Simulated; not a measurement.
**Geometry relaxation of Ti**

System: Ti (P6/mmm, 3 atoms in the cell).
Method: DFT PBEsol, scalar-relativistic, plane waves, PAW, no spin polarisation.

The structure derives from an entry of the Crystallography Open Database. It belongs to a series of runs on one base structure; here: volume × 1.03, shape and atoms relaxed. Figures and captions count atoms from 1; the log counts them from 0 in places.

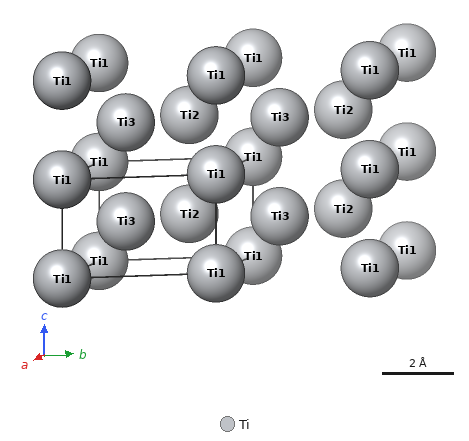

**Figure 1.** The starting structure (spheres-only view of the cell of the calculation, repeated 1 × 2 × 2, seen slightly off an axis; atoms are numbered from 1 in the order of the input).

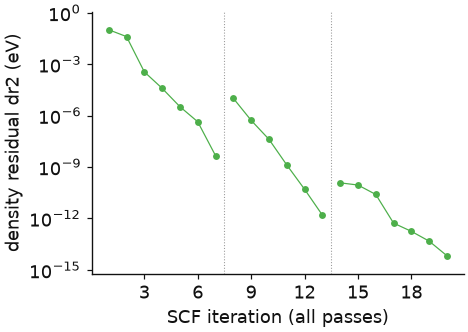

**Figure 2.** Convergence of the self-consistent field: density residual dr2 against the SCF iteration. The dotted lines part the SCF passes of the relaxation: geometry steps, rejected trials and re-solves on a re-selected basis. The passes take 7, 6 and 7 iterations.

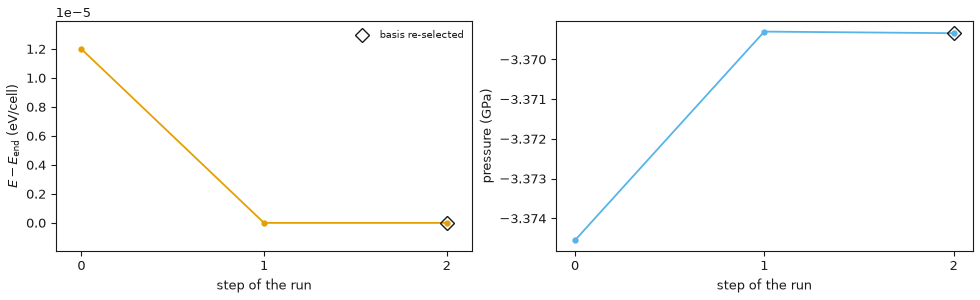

**Figure 3.** Progress of the relaxation, step by step (the first geometry is step 0 here and step 1 in the log). The atoms keep their places relative to the cell (all moves are under 0.005 Å). The space group stays P6/mmm (No. 191). After 1 geometry step the energy has fallen by next to nothing (0.0 meV per cell of the calculation). All forces vanish by symmetry, so only the cell relaxes. Pressure: −3.37 GPa at the start and −3.37 GPa at the end. A last SCF at the same geometry on a re-selected plane-wave basis shifts the energy by next to nothing (0.0 meV per cell of the calculation). (Atoms are counted from 1 in the order of the input.)

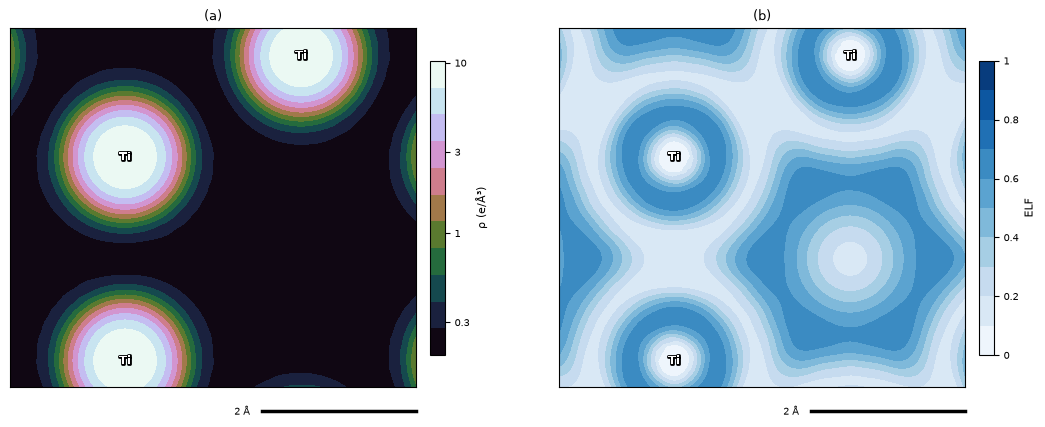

**Figure 4.** (a) valence pseudo-density; (b) electron localisation function on the (001) plane of the conventional cell. The section cuts through Ti sites. Ti–Ti (2.63 Å): ρ is about 0.22 e/Å³ halfway; the ELF is about 0.10 at the midpoint; no shared electron pair. Away from the nuclei the density in this plane falls to 0.19 e/Å³ at its lowest.  The strong features right at Ti lie inside the PAW spheres (semicore, d or f shells) and say nothing about bonding. In a PAW calculation such maps are meaningful between the atoms, not at the nuclei.

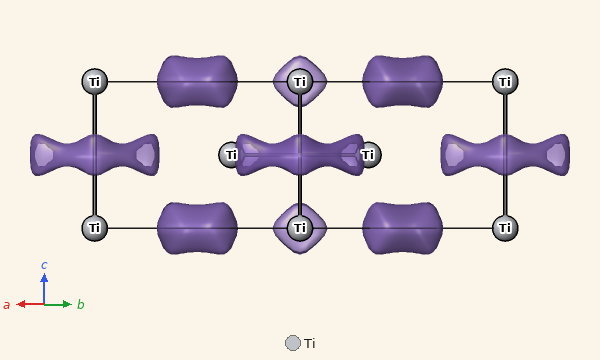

**Figure 5.** Isosurface of the ELF at 0.55 (purple), seen along [110]. Core shells and regions of very low density are left out. Sticks mark near contacts. The outline is the cell set on symmetry axes. Values along the shortest contacts: Ti–Ti (2.63 Å): the ELF is about 0.10 at the midpoint (no shared electron pair). Ti–Ti (2.82 Å): the ELF is about 0.15 at the midpoint (no shared electron pair).

These pictures come from the run below.

Input:
```yaml
crystal:
  lattice:
    - [4.5598949027, 0.0, 0.0]
    - [-2.2799474513, 3.9489848243, 0.0]
    - [0.0, 0.0, 2.8265568867]
  atoms:
    - { symbol: Ti, position: [0.0, 0.0, 0.0] }
    - { symbol: Ti, position: [0.3333333333, 0.6666666667, 0.5] }
    - { symbol: Ti, position: [0.6666666667, 0.3333333333, 0.5] }
basis:
  ecutwfc: 420
kpoints:
  mp_grid: { grid: [12, 12, 14] }
hamiltonian:
  xc: pbesol
scf:
  occupations: { method: gaussian, width: 0.1 }
output:
  forces: true
  stress: true
  eigenvalues: true
  write_density: true
  write_potential: true
  elf: true
  volumetric_format: npy
relax:
  adjacent_minimum: "off"
  f_tol: 0.01
  max_steps: 30
  cell: { stress_tol: 0.1, fix: [volume] }
```

Run as:
```bash
dft run input.yaml --threads 1 --pin off --max-ram 2560MiB --backend cpu --events-out ev --progress --plain --runs-dir out
```

What the program printed:
```
Engine: dft, x86_64-unknown-linux-gnu
Pseudopotentials: kind: paw
Pseudopotential: Ti, paw, valence charge 12, recommended cutoff 420 eV (normal), Ti.paw
Functional definition: PBEsol
  exchange = pbesol_x
  correlation = pbesol_c
Crystal: 3 atoms, lattice volume = 50.898 Å³
Basis set: ecut = 420 eV, 975 PW (Γ), exchange–correlation on 64×64×40 points (8 copies of the dense FFT grid, shifted against one another)
Bands: 22, of which v1, the nominal top of the filled ones, is band 18 counted from 1 (17 counted from 0)
Symmetry: 24 space group operations
Space group: P6/mmm (ITA 191), of the structure as read, at distance tolerance 3.7e-5 Å
k-points: 152 of 2016
Non-local potential: Ti, projectors of the file, l = 0: 3, l = 1: 2, l = 2: 3, l = 3: 1
PAW form: soft (Blöchl's): semilocal exchange-correlation on the pseudo side does not see the compensation charge
PAW frozen core: Ti, regenerated for the run's functional, and the local potential with it (the file was generated under x = pbe(κ = 0.804, μ = 0.2195149727645171), c = pbe(β = 0.06672455060314922))
PAW one-centre angular grid: Ti, 590 points (default); XC on 64 Gauss nodes
Initial density: superposition of atomic densities (neutral atoms: chi_scale 0, normalization atom), corrected by the library's trained network
Initial wavefunctions: pseudopotential atomic-orbital guess
Functional: x = pbesol(κ = 0.804, μ = 0.12345679012345678), c = pbesol(β = 0.046)
SCF iter   1: F=—  HF=-7421.745605 eV  |F-HF|=—  |Δ(HF+E_count)|=         —  Δρ=1.32e-2  dr2=1.05e-1  ethr=1.77e-3  ⟨swp⟩=4.0  Hψ=11288  notcnv=0
preconditioner: auto → none  [metal: Δε(μ)=0.005 eV  Ē_g=2.505 eV  σ=0.100 eV  W_gap=0.03  n_scr=8 (ndim 8)  ℏωp=18.0 eV  f_vac=0.000  D(μ)=2.42/eV (n_scr^D=26)  sad-step TF]
SCF iter   2: F=—  HF=-7421.728841 eV  |F-HF|=—  |Δ(HF+E_count)|=   1.68e-2  Δρ=7.42e-3  dr2=4.18e-2  ethr=2.93e-4  ⟨swp⟩=2.0  Hψ=5100  notcnv=0
SCF iter   3: F=—  HF=-7421.722621 eV  |F-HF|=—  |Δ(HF+E_count)|=   6.22e-3  Δρ=6.76e-4  dr2=3.65e-4  ethr=1.16e-4  ⟨swp⟩=2.0  Hψ=4511  notcnv=0
SCF iter   4: F=—  HF=-7421.722636 eV  |F-HF|=—  |Δ(HF+E_count)|=   1.46e-5  Δρ=2.40e-4  dr2=4.00e-5  ethr=1.01e-6  ⟨swp⟩=2.0  Hψ=4776  notcnv=0
SCF iter   5: F=—  HF=-7421.722578 eV  |F-HF|=—  |Δ(HF+E_count)|=   5.75e-5  Δρ=8.84e-5  dr2=3.37e-6  ethr=1.11e-7  ⟨swp⟩=2.2  Hψ=4419  notcnv=0
SCF iter   6: F=—  HF=-7421.722578 eV  |F-HF|=—  |Δ(HF+E_count)|=   4.66e-7  Δρ=2.26e-5  dr2=4.43e-7  ethr=9.37e-9  ⟨swp⟩=2.8  Hψ=6164  notcnv=0
SCF iter   7: F=-7421.722578 eV  HF=-7421.722578 eV  |F-HF|=3.53e-9  |Δ(HF+E_count)|=   2.73e-8  Δρ=2.31e-6  dr2=4.65e-9  ethr=2.78e-10  ⟨swp⟩=7.1  Hψ=16796  notcnv=0
SCF 1 converged in 7 iterations: F = -7421.722578 eV  dr2 = 4.65e-9
  greatest PAW one-centre occupation: 0.999 electrons in one spin orbital (limit 2), on the Ti atom at site 0 (counted from 0), in its partial waves of l = 0
relax step   1: F+E_penalty+E_count = -7421.72257780 eV  Δ(F+E_penalty+E_count) = +0.000e0 eV  max|allowed force component| = 3.577e-16 eV/Å  Δτ_max = 0.0000 Å  P = -3.375 GPa  Ω = 50.898 Å³  fix = [volume]  reactions: volume -3.375 GPa  (7 SCF iters, dr2 threshold 1.00e-7 eV, accepted)
Initial density: handed on by an earlier stage of this run
Initial wavefunctions: those handed on with the density
iter 1 solved again at ethr=2.55e-8 eV; its pass at ethr=3.10e-3 eV (dr2=9.19e-6 eV) is discarded
SCF iter   1: F=—  HF=-7421.722646 eV  |F-HF|=—  |Δ(HF+E_count)|=         —  Δρ=1.09e-4  dr2=1.04e-5  ethr=2.55e-8  ⟨swp⟩=2.0  Hψ=19518  notcnv=0
preconditioner: auto → none  [metal: Δε(μ)=0.028 eV  Ē_g=2.463 eV  σ=0.100 eV  W_gap=0.16  n_scr=8 (ndim 8)  ℏωp=18.0 eV  f_vac=0.000  D(μ)=2.70/eV (n_scr^D=26)]
SCF iter   2: F=—  HF=-7421.722590 eV  |F-HF|=—  |Δ(HF+E_count)|=   5.59e-5  Δρ=3.03e-5  dr2=5.38e-7  ethr=2.55e-8  ⟨swp⟩=1.8  Hψ=3541  notcnv=0
SCF iter   3: F=—  HF=-7421.722590 eV  |F-HF|=—  |Δ(HF+E_count)|=   7.95e-8  Δρ=8.50e-6  dr2=4.20e-8  ethr=1.49e-9  ⟨swp⟩=1.8  Hψ=3559  notcnv=0
iter 4 did not close the SCF: its close was put off for the readings that it lacked (scf_convergence_deferred on its scf_iter line)
SCF iter   4: F=-7421.722590 eV  HF=-7421.722590 eV  |F-HF|=7.00e-10  |Δ(HF+E_count)|=  9.20e-10  Δρ=1.79e-6  dr2=1.34e-9  ethr=1.17e-10  ⟨swp⟩=1.8  Hψ=3771  notcnv=0
iter 5 did not close the SCF: its close was put off for the readings that it lacked (scf_convergence_deferred on its scf_iter line)
SCF iter   5: F=-7421.722590 eV  HF=-7421.722590 eV  |F-HF|=2.73e-11  |Δ(HF+E_count)|=  1.30e-10  Δρ=3.24e-7  dr2=5.07e-11  ethr=3.74e-12  ⟨swp⟩=2.0  Hψ=5019  notcnv=0
SCF iter   6: F=-7421.722590 eV  HF=-7421.722590 eV  |F-HF|=0.00e0  |Δ(HF+E_count)|=  6.37e-12  Δρ=5.27e-8  dr2=1.57e-12  ethr=1.00e-12  ⟨swp⟩=4.0  Hψ=13426  notcnv=0
SCF 2 converged in 6 iterations: F = -7421.722590 eV  dr2 = 1.57e-12
relax step   2: F+E_penalty+E_count = -7421.72259002 eV  Δ(F+E_penalty+E_count) = -1.222e-5 eV  max|allowed force component| = 7.401e-17 eV/Å  Δτ_max = 0.0000 Å  P = -3.369 GPa  Ω = 50.898 Å³  energy of the carried Pulay correction = +5.978e-9 eV  fix = [volume]  reactions: volume -3.369 GPa  (6 SCF iters, accepted)
Initial wavefunctions: pseudopotential atomic-orbital guess (no wavefunctions were taken with the density)
iter 1 solved again at ethr=1.47e-8 eV; its pass at ethr=3.10e-3 eV (dr2=5.28e-6 eV) is discarded
SCF iter   1: F=—  HF=-7421.722646 eV  |F-HF|=—  |Δ(HF+E_count)|=         —  Δρ=5.78e-7  dr2=1.20e-10  ethr=1.47e-8  ⟨swp⟩=3.0  Hψ=20423  notcnv=0
eigensolver tolerance schedule: the retry pair's looser diagonalisation over-reported the residual by 44066.32 of it (diagonalisation noise at 0.26 of the residual, at the tolerance the schedule requests for it); recorded, not acted on — ethr = c·dr2/N_el stays at c = 1.0e-1
preconditioner: auto → none  [metal: Δε(μ)=0.028 eV  Ē_g=2.463 eV  σ=0.100 eV  W_gap=0.15  n_scr=8 (ndim 8)  ℏωp=18.0 eV  f_vac=0.000  D(μ)=2.70/eV (n_scr^D=26)]
SCF iter   2: F=—  HF=-7421.722590 eV  |F-HF|=—  |Δ(HF+E_count)|=   5.56e-5  Δρ=3.61e-7  dr2=8.94e-11  ethr=1.00e-12  ⟨swp⟩=2.6  Hψ=6398  notcnv=0
iter 3 did not close the SCF: its close was put off for the readings that it lacked (scf_convergence_deferred on its scf_iter line)
SCF iter   3: F=-7421.722590 eV  HF=-7421.722590 eV  |F-HF|=1.27e-11  |Δ(HF+E_count)|=  6.37e-12  Δρ=2.32e-7  dr2=2.52e-11  ethr=1.00e-12  ⟨swp⟩=1.0  Hψ=3344  notcnv=0
iter 4 did not close the SCF: its close was put off for the readings that it lacked (scf_convergence_deferred on its scf_iter line)
SCF iter   4: F=-7421.722590 eV  HF=-7421.722590 eV  |F-HF|=2.73e-12  |Δ(HF+E_count)|=    0.00e0  Δρ=5.21e-8  dr2=5.32e-13  ethr=1.00e-12  ⟨swp⟩=1.0  Hψ=3344  notcnv=0
iter 5 did not close the SCF: its close was put off for the readings that it lacked (scf_convergence_deferred on its scf_iter line)
SCF iter   5: F=-7421.722590 eV  HF=-7421.722590 eV  |F-HF|=0.00e0  |Δ(HF+E_count)|=  1.82e-12  Δρ=1.44e-8  dr2=1.76e-13  ethr=1.00e-12  ⟨swp⟩=1.0  Hψ=3344  notcnv=0
iter 6 did not close the SCF: its close was put off for the readings that it lacked (scf_convergence_deferred on its scf_iter line)
SCF iter   6: F=-7421.722590 eV  HF=-7421.722590 eV  |F-HF|=3.64e-12  |Δ(HF+E_count)|=  3.64e-12  Δρ=8.25e-9  dr2=4.71e-14  ethr=1.00e-12  ⟨swp⟩=1.0  Hψ=3344  notcnv=0
SCF iter   7: F=-7421.722590 eV  HF=-7421.722590 eV  |F-HF|=0.00e0  |Δ(HF+E_count)|=  3.64e-12  Δρ=3.54e-9  dr2=6.58e-15  ethr=1.00e-12  ⟨swp⟩=2.0  Hψ=8186  notcnv=0
SCF 3 converged in 7 iterations: F = -7421.722590 eV  dr2 = 6.58e-15
relax step   3: F+E_penalty+E_count = -7421.72259039 eV  Δ(F+E_penalty+E_count) = -3.725e-7 eV  max|allowed force component| = 1.480e-16 eV/Å  Δτ_max = 0.0000 Å  P = -3.369 GPa  Ω = 50.898 Å³  fix = [volume]  reactions: volume -3.369 GPa  stress off target by 3.48e-2 GPa on what of the cell is left free  SCF on the basis re-selected at this cell (its energy is not comparable with the rows above)  (7 SCF iters)
basis re-selected at this cell: Δ(F+E_penalty+E_count) = -3.725e-7 eV, ΔP = -0.000 GPa vs the last step (what re-selecting the basis moved, of the pressure what is left beyond the Pulay correction that the steps carried, after the strain that the cell walked since its last selection, with what the two solves' SCF thresholds leave and, on support functions, any second-order correction that the steps lacked; it is no measure of the basis error at this ecutwfc). This SCF's stress stands 3.48e-2 GPa from its target on what of the cell is left free (relax.cell.stress_tol is 1.00e-1 GPa) and its largest allowed force component is 1.48e-16 eV/Å (relax.f_tol is 1.00e-2 eV/Å): within both
SCF converged after 7 iterations
Free energy (F): -7421.722590 eV
Harris-Foulkes:  -7421.722590 eV  (|F-HF|=0.00e0)
Internal energy: -7421.709080 eV  (E = F + TS)
E sigma→0 (E₀):  -7421.715835 eV
Entropy (-TS):   -0.013511 eV (-4.504 meV/atom)
Fermi energy:    13.502532 eV
--- Per-component energies (eV) ---
  E_band       = -460.770234
  E_kinetic    = 817.808719
  E_local      = -2410.781086  (includes V_loc(G=0)·N_el)
  E_nonlocal   = 28.359932
  E_hartree    = 990.271935
  E_xc         = -290.342469
  E_vxc        = -364.839298  (∫ρ·V_xc dr)
  E_paw        = -3067.680048  (= ΣΔE_a)
  E_vpaw       = -511.862717  (= ΣTr[D̂ρ^β])
  E_aug_tail   = 0.000347  (compensation charges beyond the density's cutoff)
  E_ewald      = -3489.764561
  E_core_change = 0.418153  (= ΣΔE_core)
  E_smearing   = -0.013511  (= −TS)
  E_closure    = 0.000000  (closes the sum)
  Σ components = -7421.722590   (vs F -7421.722590, Δ=0.00e0)
--- Forces (eV/Å), atoms counted from 1 ---
  atom   1  Ti     0.00000000    -0.00000000     0.00000000
  atom   2  Ti     0.00000000     0.00000000     0.00000000
  atom   3  Ti    -0.00000000    -0.00000000     0.00000000
  max |Σ_I F_I| component: 5.55e-17 eV/Å
--- Stress (GPa, compression-positive) ---
       -3.386714       0.000000       0.000000
        0.000000      -3.386714       0.000000
        0.000000       0.000000      -3.334585
  P = ⅓ Tr σ = -3.3693 GPa (-33.693 kbar)
--- Band table (eV; the first three rows and the last of 152) ---
  k-point 0: bands = ["-43.0930", "-42.8269", "-42.6535", "-19.5274", "-19.5274", "-19.4226", "-19.4226", "-19.1284", "-18.9217", "-18.8366", "-18.8013", "-18.8013", "7.3984", "11.5292", "12.7936", "12.7936", "12.8945", "12.8945", "13.4839", "14.1922", "14.8119", "14.8119"]
  k-point 1: bands = ["-43.0895", "-42.8247", "-42.6508", "-19.5224", "-19.5224", "-19.4194", "-19.4194", "-19.1502", "-18.9482", "-18.8587", "-18.8017", "-18.8017", "7.5154", "11.6217", "12.7150", "12.7150", "12.8373", "12.8373", "13.6384", "14.2918", "14.7687", "14.7687"]
  k-point 2: bands = ["-43.0796", "-42.8185", "-42.6431", "-19.5081", "-19.5081", "-19.4105", "-19.4105", "-19.2107", "-19.0221", "-18.9200", "-18.8030", "-18.8030", "7.8570", "11.8706", "12.4991", "12.4991", "12.6813", "12.6813", "14.0894", "14.5879", "14.7072", "14.7072"]
  k-point 151: bands = ["-43.0202", "-42.6910", "-42.6910", "-19.6851", "-19.5300", "-19.5300", "-19.2883", "-19.2532", "-19.2532", "-19.0884", "-19.0884", "-18.7355", "10.8368", "12.0700", "12.0700", "12.3883", "12.3883", "12.5398", "14.1658", "14.1658", "14.2918", "14.2918"]
--- Relaxed structure (2 steps of the walk, 2 accepted, 1 SCFs on fresh bases) ---
  F+E_penalty+E_count = -7421.72259039 eV   max|allowed force component| = 1.480e-16 eV/Å   (the final SCF, on the basis selected at the relaxed cell)
  cell:  # Å, volume = 50.8977 Å³
    - [4.561594306646734, -2.8878354968310512e-11, 0.0]
    - [-2.2807971532983577, 3.9504565513289736, 0.0]
    - [0.0, 0.0, 2.8244512337671566]
  atoms:
    - { symbol: Ti, position: [2.951224878534212e-35, 2.7094585770727446e-36, 0.0] }
    - { symbol: Ti, position: [0.33333333333333326, 0.6666666666666665, 0.4999999999999999] }
    - { symbol: Ti, position: [0.6666666666666665, 0.33333333333333326, 0.4999999999999999] }
```

Trajectory as extended XYZ (Å, eV, eV/Å), 3 frames, from step=1 to step=3:
```
3
Lattice="4.5599 0.0000 0.0000 -2.2799 3.9490 0.0000 0.0000 0.0000 2.8266" Properties=species:S:1:pos:R:3:forces:R:3 step=1 energy=-7421.72258 pressure_GPa=-3.37
Ti    0.0000    0.0000    0.0000    0.0000   0.0000   0.0000
Ti    0.0000    2.6327    1.4133    0.0000   0.0000   0.0000
Ti    2.2799    1.3163    1.4133    0.0000   0.0000   0.0000
3
Lattice="4.5616 0.0000 0.0000 -2.2808 3.9505 0.0000 0.0000 0.0000 2.8245" Properties=species:S:1:pos:R:3:forces:R:3 step=2 energy=-7421.72259 pressure_GPa=-3.37
Ti    0.0000    0.0000    0.0000    0.0000   0.0000   0.0000
Ti    0.0000    2.6336    1.4122    0.0000   0.0000   0.0000
Ti    2.2808    1.3168    1.4122    0.0000   0.0000   0.0000
3
Lattice="4.5616 0.0000 0.0000 -2.2808 3.9505 0.0000 0.0000 0.0000 2.8245" Properties=species:S:1:pos:R:3:forces:R:3 step=3 energy=-7421.72259 pressure_GPa=-3.37
Ti    0.0000    0.0000    0.0000    0.0000   0.0000   0.0000
Ti    0.0000    2.6336    1.4122    0.0000   0.0000   0.0000
Ti    2.2808    1.3168    1.4122    0.0000   0.0000   0.0000
```

Key numbers:

- outcome: converged
- space group (tolerance 0.01 Å): P6/mmm (191)
- electrons treated: 36
- free energy: −7421.7226 eV
- Fermi energy: 13.503 eV
- gap on the k-point mesh: none (metallic)
- pressure: −3.37 GPa
- final volume: 50.90 Å³
- largest force (length of the vector) at the end: under 0.001 eV/Å
- final cell: a = 4.562 Å, b = 4.562 Å, c = 2.824 Å, α = 90.00°, β = 90.00°, γ = 120.00°
- hardware: 1 thread of AMD EPYC (Zen 5), 128 GiB of memory available, shared host
- wall time: 10 s
- peak memory: 0.51 GiB
